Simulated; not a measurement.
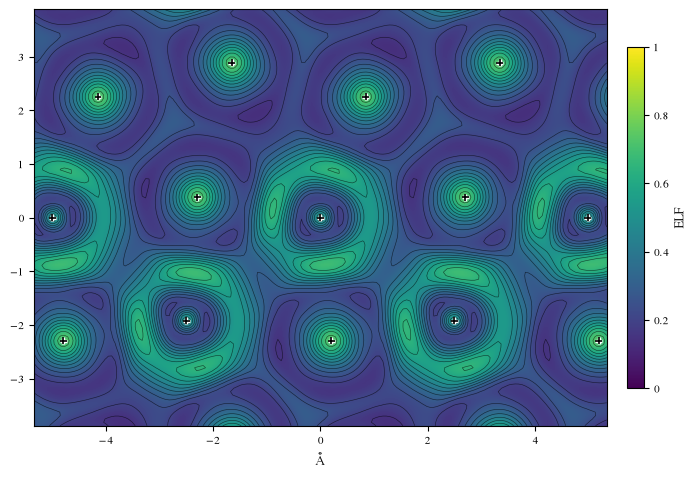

The electron localisation function on a plane through atoms (crosses mark nuclei in the plane).

These are results of DFT, PBE, plane-wave PAW, default files, scalar-relativistic, not measurements.

Candidates:
A. SiNi$_{2}$, a = 4.99 Å, b = 3.72 Å, c = 7.06 Å, α = 90.00°, β = 90.00°, γ = 90.00°. Space group Pnma; computed pressure about 2 GPa in this cell; the program warned that a starting moment wasn't kept; spin-polarised, but the moments vanished.
B. ZrSe$_{3}$, a = 5.41 Å, b = 3.77 Å, c = 9.45 Å, α = 90.00°, β = 97.50°, γ = 90.00°. Space group P2₁/m; not relaxed (largest force 0.4 eV/Å); computed pressure about 3 GPa in this cell.

Which system is this?

Answer. Candidate A: SiNi$_{2}$ on the (010) plane of the conventional cell, which holds Si and Ni. Si–Ni (2.31 Å): the ELF peaks at about 0.70 in the valence shell of Si, 0.9 Å from its nucleus, and is about 0.45 at the midpoint. Si–Ni (2.41 Å): the ELF peaks at about 0.65 in the valence shell of Si, 0.9 Å from its nucleus, and is about 0.45 at the midpoint.

Timing: of two timed runs behind this (inputs of 8 to 12 atoms), the shorter took 2.7 min of wall time and the longer 7 min, on 1 to 4 threads of Arm Neoverse V2. The hosts were shared with other jobs. The program was a development build.
